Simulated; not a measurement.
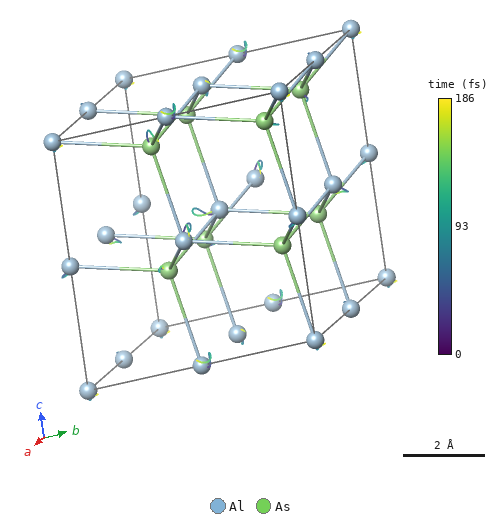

First-principles dynamics of a 16-atom cell of AlAs (set up in F-43m), 186 fs long. Lines trace each atom's path, coloured by time; spheres stand at the starting positions. Seen slightly off an axis in the reduced simulation cell.

The calculation used DFT PBE, scalar-relativistic, plane waves, PAW. Run with plane-wave cutoff 420 eV; k-point mesh 2 × 2 × 2; Fermi-Dirac smearing 0.155 eV; volume 1.06 times that of the reference crystal; constant energy (NVE); velocities drawn for 1800 K; time step 6 fs.

### Describe the motion.

In the second half of the run the atoms are, in the root-mean-square, this far from where they began (common drift taken out): Al 0.33 Å, As 0.32 Å. The run lasts only 186 fs, too short to tell vibration from diffusion. The time step of 6 fs is long for the fastest vibrations here (lightest element aluminium).

The run took about 7 core-minutes on a shared host.
